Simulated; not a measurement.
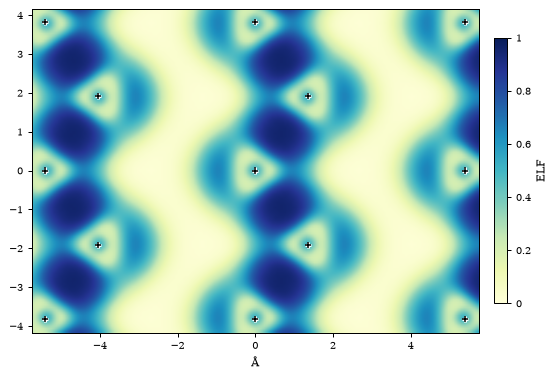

The electron localisation function on a plane through atoms (crosses mark nuclei in the plane).

The calculation used DFT LDA, scalar-relativistic, plane waves, PAW.

Candidates:
A. Si, a = 5.40 Å, b = 5.40 Å, c = 5.40 Å, α = 90.00°, β = 90.00°, γ = 90.00°. Space group Fd-3m; a cell that goes back to a database of computed crystals (as listed there, or changed since), not necessarily the ambient phase.
B. SnO, a = 3.02 Å, b = 5.67 Å, c = 4.22 Å, α = 90.00°, β = 90.00°, γ = 90.00°. Space group Pmn2₁; a structure from a database of computed crystals, not necessarily the ambient phase; changed on purpose from its base cell (strain -0.1000 x Voigt [1, 0, 0, 0, 0, 0], atoms carried along); not relaxed (largest force 1.0 eV/Å); computed pressure about 6 GPa in this cell.

### Which system is this?

Candidate A: Si on the (011) plane of the conventional cell, which holds Si. Si–Si (2.34 Å): the ELF peaks at about 0.95 between the atoms; a covalent bond.

Wall-clock times: LDA cell relaxation (2 atoms), 1.1 s on 4 threads; LDA single point (4 atoms), 18 s on one thread. They ran on Arm Neoverse V1. This isn't a like-for-like benchmark. The hosts were shared, and the program was a development build.
